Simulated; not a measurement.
# PbBrCl (Pnma): the equilibrium volume, part 2 of 3

Aim: the volume at which the pressure of PbBrCl (Pnma) vanishes.

DFT PBE, scalar-relativistic, plane waves, PAW. The steps go on from the part before.

**3. Full relaxation (PBE, 4×6×4 mesh)**

input.yaml

```yaml
crystal:
  lattice:
    - [7.2434074741, 0.0, 0.0]
    - [0.0, 4.2192618773, 0.0]
    - [0.0, 0.0, 8.3888488264]
  atoms:
    - { symbol: Br, position: [0.4727758739, 0.25, 0.1673935041] }
    - { symbol: Br, position: [0.5272241261, 0.75, 0.8326064959] }
    - { symbol: Br, position: [0.0272241261, 0.75, 0.6673935041] }
    - { symbol: Br, position: [0.9727758739, 0.25, 0.3326064959] }
    - { symbol: Cl, position: [0.8565988697, 0.25, 0.9318627443] }
    - { symbol: Cl, position: [0.1434011303, 0.75, 0.0681372557] }
    - { symbol: Cl, position: [0.6434011303, 0.75, 0.4318627443] }
    - { symbol: Cl, position: [0.3565988697, 0.25, 0.5681372557] }
    - { symbol: Pb, position: [0.7335196298, 0.25, 0.6214852072] }
    - { symbol: Pb, position: [0.2664803702, 0.75, 0.3785147928] }
    - { symbol: Pb, position: [0.7664803702, 0.75, 0.1214852072] }
    - { symbol: Pb, position: [0.2335196298, 0.25, 0.8785147928] }
basis:
  ecutwfc: 420
kpoints:
  mp_grid: { grid: [4, 6, 4] }
hamiltonian:
  xc: pbe
scf:
  occupations: { method: gaussian, width: 0.1 }
output:
  forces: true
  stress: true
  eigenvalues: true
relax:
  adjacent_minimum: "off"
  f_tol: 0.05
  max_steps: 50
  cell: { stress_tol: 0.5 }
```

Launch:

```
> dft run input.yaml --threads 8 --pin off --max-ram 14336MiB --backend cpu --events-out ev --progress --plain --runs-dir out
```

The program printed:

```text
Warning: RAYON_NUM_THREADS=8 ignored (pool sized by the plan → 8); use --threads N
Engine: dft, aarch64-unknown-linux-gnu
Pseudopotentials: kind: paw
Pseudopotential: Br, paw, valence charge 7, recommended cutoff 420 eV (normal), Br.paw
Pseudopotential: Cl, paw, valence charge 7, recommended cutoff 420 eV (normal), Cl.paw
Pseudopotential: Pb, paw, valence charge 14, recommended cutoff 420 eV (normal), Pb.paw
Functional definition: PBE
  parameter kappa = 0.804
  parameter beta = 0.06672455060314922
  exchange = pbe_x(kappa = kappa, mu = beta*pi^2/3)
  correlation = pbe_c(beta = beta)
Crystal: 12 atoms, lattice volume = 256.379 Å³
Basis set: ecut = 420 eV, 4975 PW (Γ), exchange–correlation on 100×60×120 points (8 copies of the dense FFT grid, shifted against one another)
Bands: 68, of which v1, the nominal top of the filled ones, is band 56 counted from 1 (55 counted from 0)
Symmetry: 8 space group operations
Space group: Pnma (ITA 62), of the structure as read, at distance tolerance 6.4e-5 Å
k-points: 36 of 96
Non-local potential: Br, projectors of the file, l = 0: 2, l = 1: 2, l = 2: 2
Non-local potential: Cl, projectors of the file, l = 0: 2, l = 1: 2, l = 2: 2
Non-local potential: Pb, projectors of the file, l = 0: 2, l = 1: 2, l = 2: 2, l = 3: 2
PAW form: soft (Blöchl's): semilocal exchange-correlation on the pseudo side does not see the compensation charge
PAW one-centre angular grid: Br, 110 points (default); XC on 64 Gauss nodes
PAW one-centre angular grid: Cl, 110 points (default); XC on 64 Gauss nodes
PAW one-centre angular grid: Pb, 590 points (default); XC on 64 Gauss nodes
Initial density: superposition of atomic densities (neutral atoms: chi_scale 0, normalization atom), corrected by the library's trained network
Initial wavefunctions: pseudopotential atomic-orbital guess
Functional: x = pbe(κ = 0.804, μ = 0.2195149727645171), c = pbe(β = 0.06672455060314922)
SCF iter   1: F=—  HF=-63084.637775 eV  |F-HF|=—  |Δ(HF+E_count)|=         —  Δρ=1.37e-3  dr2=6.34e-3  ethr=1.77e-3  ⟨swp⟩=11.6  Hψ=13027  notcnv=0
preconditioner: auto → Resta (q_TF=auto, 2.377 Å⁻¹)  ε∞=4.0  [insulator: Δε(μ)=3.214 eV  Ē_g=14.252 eV  σ=0.100 eV  W_gap=1.00  n_scr=60 (ndim 8)  ℏωp=24.5 eV  f_vac=0.000  D(μ)=0.00/eV (n_scr^D=0)  ε∞_Penn≈4.0]
SCF iter   2: F=—  HF=-63084.641830 eV  |F-HF|=—  |Δ(HF+E_count)|=   4.06e-3  Δρ=7.42e-4  dr2=1.52e-3  ethr=5.66e-6  ⟨swp⟩=3.1  Hψ=5453  notcnv=0
SCF iter   3: F=—  HF=-63084.642166 eV  |F-HF|=—  |Δ(HF+E_count)|=   3.36e-4  Δρ=2.28e-4  dr2=1.01e-4  ethr=1.36e-6  ⟨swp⟩=2.2  Hψ=4023  notcnv=0
SCF iter   4: F=—  HF=-63084.642204 eV  |F-HF|=—  |Δ(HF+E_count)|=   3.73e-5  Δρ=6.73e-5  dr2=1.02e-5  ethr=8.99e-8  ⟨swp⟩=2.6  Hψ=4074  notcnv=0
SCF iter   5: F=—  HF=-63084.642008 eV  |F-HF|=—  |Δ(HF+E_count)|=   1.96e-4  Δρ=1.42e-5  dr2=4.52e-7  ethr=9.06e-9  ⟨swp⟩=2.2  Hψ=3667  notcnv=0
SCF iter   6: F=-63084.642008 eV  HF=-63084.642008 eV  |F-HF|=7.83e-9  |Δ(HF+E_count)|=   5.17e-7  Δρ=3.29e-6  dr2=3.53e-8  ethr=8.93e-11  ⟨swp⟩=10.6  Hψ=12583  notcnv=0
SCF 1 converged in 6 iterations: F = -63084.642008 eV  dr2 = 3.53e-8
relax step   1: F+E_penalty+E_count = -63084.64200810 eV  Δ(F+E_penalty+E_count) = +0.000e0 eV  max|allowed force component| = 2.578e-1 eV/Å  Δτ_max = 0.0000 Å  P = +20.343 GPa  Ω = 256.379 Å³  (6 SCF iters, dr2 threshold 1.00e-7 eV, accepted)
[... from here on, the SCF cycles and remarks between the steps are left out ...]
relax step   2: F+E_penalty+E_count = -63087.71317493 eV  Δ(F+E_penalty+E_count) = -3.071e0 eV  max|allowed force component| = 1.134e-1 eV/Å  Δτ_max = 0.0139 Å  P = +7.697 GPa  Ω = 292.937 Å³  energy of the carried Pulay correction = -4.252e-3 eV  (6 SCF iters, dr2 threshold 1.20e-6 eV, accepted)
relax step   3: F+E_penalty+E_count = -63088.55099258 eV  Δ(F+E_penalty+E_count) = -8.378e-1 eV  max|allowed force component| = 9.676e-2 eV/Å  Δτ_max = 0.0177 Å  P = +2.219 GPa  Ω = 320.789 Å³  energy of the carried Pulay correction = -7.132e-3 eV  (6 SCF iters, dr2 threshold 1.20e-6 eV, accepted)
relax step   4: F+E_penalty+E_count = -63088.66855912 eV  Δ(F+E_penalty+E_count) = -1.176e-1 eV  max|allowed force component| = 1.225e-1 eV/Å  Δτ_max = 0.0228 Å  P = +0.407 GPa  Ω = 334.098 Å³  energy of the carried Pulay correction = -8.415e-3 eV  (5 SCF iters, dr2 threshold 1.20e-6 eV, accepted)
relax step   5: F+E_penalty+E_count = -63088.71480494 eV  Δ(F+E_penalty+E_count) = -4.625e-2 eV  max|allowed force component| = 1.109e-1 eV/Å  Δτ_max = 0.0719 Å  P = -0.154 GPa  Ω = 340.666 Å³  energy of the carried Pulay correction = -9.027e-3 eV  (5 SCF iters, dr2 threshold 9.37e-7 eV, accepted)
relax step   6: F+E_penalty+E_count = -63088.76951529 eV  Δ(F+E_penalty+E_count) = -5.471e-2 eV  max|allowed force component| = 5.509e-2 eV/Å  Δτ_max = 0.1409 Å  P = +0.236 GPa  Ω = 343.243 Å³  energy of the carried Pulay correction = -9.263e-3 eV  (6 SCF iters, dr2 threshold 7.68e-7 eV, accepted)
relax step   7: F+E_penalty+E_count = -63088.76100828 eV  Δ(F+E_penalty+E_count) = +8.507e-3 eV  max|allowed force component| = 1.475e-1 eV/Å  Δτ_max = 0.1164 Å  P = +0.443 GPa  Ω = 350.488 Å³  energy of the carried Pulay correction = -9.918e-3 eV  (7 SCF iters, dr2 threshold 1.90e-7 eV, rejected (line search))
relax step   8: F+E_penalty+E_count = -63088.78100746 eV  Δ(F+E_penalty+E_count) = -1.149e-2 eV  max|allowed force component| = 5.369e-2 eV/Å  Δτ_max = 0.0582 Å  P = +0.019 GPa  Ω = 348.699 Å³  energy of the carried Pulay correction = -9.757e-3 eV  (7 SCF iters, accepted)
relax step   9: F+E_penalty+E_count = -63088.78430037 eV  Δ(F+E_penalty+E_count) = -3.293e-3 eV  max|allowed force component| = 5.280e-3 eV/Å  Δτ_max = 0.0304 Å  P = -0.044 GPa  Ω = 350.725 Å³  energy of the carried Pulay correction = -9.939e-3 eV  (6 SCF iters, dr2 threshold 1.80e-7 eV, accepted)
relax step  10: F+E_penalty+E_count = -63088.80983971 eV  Δ(F+E_penalty+E_count) = -2.554e-2 eV  max|allowed force component| = 5.996e-3 eV/Å  Δτ_max = 0.0000 Å  P = +0.100 GPa  Ω = 350.725 Å³  stress off target by 1.58e-1 GPa  SCF on the basis re-selected at this cell (its energy is not comparable with the rows above)  (4 SCF iters)
basis re-selected at this cell: Δ(F+E_penalty+E_count) = -2.554e-2 eV, ΔP = +0.144 GPa vs the last step (what re-selecting the basis moved, of the pressure what is left beyond the Pulay correction that the steps carried, after the strain that the cell walked since its last selection, with what the two solves' SCF thresholds leave and, on support functions, any second-order correction that the steps lacked; it is no measure of the basis error at this ecutwfc). The dense FFT grid was sized anew with the basis: this SCF ran on 54×32×64 points, the steps before it on 50×30×60, so part of this shift can come from that change (see relax.cell in the input reference). This SCF's stress stands 1.58e-1 GPa from its target on what of the cell is left free (relax.cell.stress_tol is 5.00e-1 GPa) and its largest allowed force component is 6.00e-3 eV/Å (relax.f_tol is 5.00e-2 eV/Å): within both
SCF converged after 4 iterations
Free energy (F): -63088.809840 eV
Harris-Foulkes:  -63088.809840 eV  (|F-HF|=1.68e-8)
Internal energy: -63088.809840 eV  (E = F + TS)
E sigma→0 (E₀):  -63088.809840 eV
Fermi energy:    5.879484 eV
--- Per-component energies (eV) ---
  E_band       = -471.602064
  E_kinetic    = 2316.583829
  E_local      = -6674.096738  (includes V_loc(G=0)·N_el)
  E_nonlocal   = 1795.085941
  E_hartree    = 2435.263718
  E_xc         = -2369.152802
  E_vxc        = -1430.221692  (∫ρ·V_xc dr)
  E_paw        = -53232.636078  (= ΣΔE_a)
  E_vpaw       = -1349.483000  (= ΣTr[D̂ρ^β])
  E_aug_tail   = 0.000548  (compensation charges beyond the density's cutoff)
  E_ewald      = -7359.858259
  E_smearing   = -0.000000  (= −TS)
  E_closure    = 0.000000  (closes the sum)
  Σ components = -63088.809840   (vs F -63088.809840, Δ=0.00e0)
--- Forces (eV/Å), atoms counted from 1 ---
  atom   1  Br    -0.00159917     0.00000000    -0.00102421
  atom   2  Br     0.00159917    -0.00000000     0.00102421
  atom   3  Br     0.00159917    -0.00000000    -0.00102421
  atom   4  Br    -0.00159917     0.00000000     0.00102421
  atom   5  Cl     0.00510936     0.00000000     0.00107573
  atom   6  Cl    -0.00510936    -0.00000000    -0.00107573
  atom   7  Cl    -0.00510936    -0.00000000     0.00107573
  atom   8  Cl     0.00510936     0.00000000    -0.00107573
  atom   9  Pb    -0.00287218    -0.00000000    -0.00599564
  atom  10  Pb     0.00287218     0.00000000     0.00599564
  atom  11  Pb     0.00287218     0.00000000    -0.00599564
  atom  12  Pb    -0.00287218    -0.00000000     0.00599564
  max |Σ_I F_I| component: 3.14e-18 eV/Å
--- Stress (GPa, compression-positive) ---
        0.058041      -0.000000      -0.000000
       -0.000000       0.083154      -0.000000
       -0.000000      -0.000000       0.158105
  P = ⅓ Tr σ = 0.0998 GPa (0.998 kbar)
--- Band table (eV; the first three rows and the last of 36) ---
  k-point 0: bands = ["-11.3698", "-11.3650", "-11.3375", "-11.3369", "-11.3357", "-11.3227", "-11.3165", "-11.3142", "-11.3137", "-11.3136", "-11.3124", "-11.3116", "-11.3103", "-11.3099", "-11.3089", "-11.3042", "-11.2987", "-11.2962", "-11.2910", "-11.2910", "-9.5416", "-9.2528", "-8.9481", "-8.8661", "-8.8181", "-8.6354", "-8.5125", "-8.5049", "-2.5990", "-2.4193", "-2.1290", "-1.4160", "1.5643", "1.5843", "1.7685", "2.0498", "2.0717", "2.2853", "2.5002", "2.6467", "2.6739", "2.7537", "3.1498", "3.2548", "3.3025", "3.3027", "3.4023", "3.4599", "3.4806", "3.5123", "3.6673", "3.6751", "3.8023", "3.8622", "3.9125", "3.9391", "7.9440", "8.0033", "8.1787", "8.3229", "8.5368", "8.5645", "8.7420", "8.7847", "8.8478", "9.2047", "9.7687", "9.9719"]
[... 3 lines left out ...]
--- Relaxed structure (9 steps of the walk, 8 accepted, 1 SCFs on fresh bases) ---
  F+E_penalty+E_count = -63088.80983971 eV   max|allowed force component| = 5.996e-3 eV/Å   (the final SCF, on the basis selected at the relaxed cell)
  cell:  # Å, volume = 350.7248 Å³
    - [7.939766958332937, 0.0, 0.0]
    - [0.0, 4.648828692924171, 0.0]
    - [0.0, 0.0, 9.502002110089691]
  atoms:
    - { symbol: Br, position: [0.47969732860325587, 0.25, 0.16372580251383473] }
    - { symbol: Br, position: [0.520302671396744, 0.7500000000000001, 0.8362741974861652] }
    - { symbol: Br, position: [0.02030267139674403, 0.7500000000000001, 0.663725802513835] }
    - { symbol: Br, position: [0.9796973286032559, 0.25, 0.3362741974861654] }
    - { symbol: Cl, position: [0.8590557707296868, 0.25, 0.9270627036520293] }
    - { symbol: Cl, position: [0.14094422927031325, 0.7500000000000001, 0.072937296347971] }
    - { symbol: Cl, position: [0.6409442292703132, 0.7500000000000001, 0.427062703652029] }
    - { symbol: Cl, position: [0.35905577072968664, 0.25, 0.5729372963479709] }
    - { symbol: Pb, position: [0.7541375289771808, 0.25, 0.5878638741752437] }
    - { symbol: Pb, position: [0.24586247102281905, 0.7500000000000001, 0.4121361258247565] }
    - { symbol: Pb, position: [0.7458624710228191, 0.7500000000000001, 0.08786387417524356] }
    - { symbol: Pb, position: [0.2541375289771809, 0.25, 0.9121361258247564] }
```

Wall time 67 s (8 threads of Arm Neoverse V1, shared host); peak memory 1.7 GiB.

The steps of the relaxation:

```
step  energy from step 1 (meV/atom)  largest force component (eV/Å)  pressure (GPa)  volume (Å³/atom)
   1                            0.0                           0.258           20.34            21.365
   2                         -255.9                           0.113            7.70            24.411
   3                         -325.7                           0.097            2.22            26.732
   4                         -335.5                           0.122            0.41            27.842
   5                         -339.4                           0.111           -0.15            28.389
   6                         -344.0                           0.055            0.24            28.604
   7                         -343.3                           0.147            0.44            29.207
   8                         -344.9                           0.054            0.02            29.058
   9                         -345.2                           0.005           -0.04            29.227
  10                         -347.3                           0.006            0.10            29.227
```

Step 1 is the start. Step 7 was tried and not accepted. Step 10 repeats the geometry before it on a plane-wave basis chosen anew for the final cell, which shifts the energy by -2.1 meV/atom.

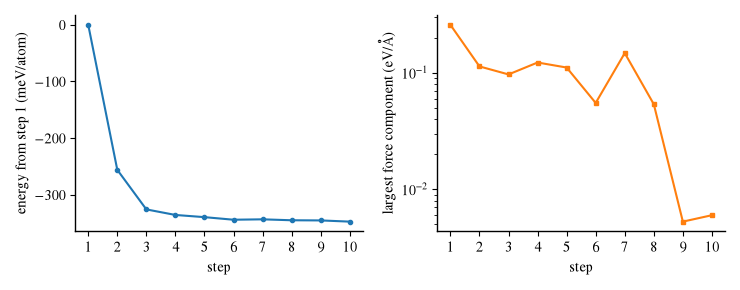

Energy and largest force along the relaxation.

This gives: volume 29.227 Å³/atom, pressure 0.10 GPa, gap on the mesh 3.43 eV.

[end of part 2 of 3]
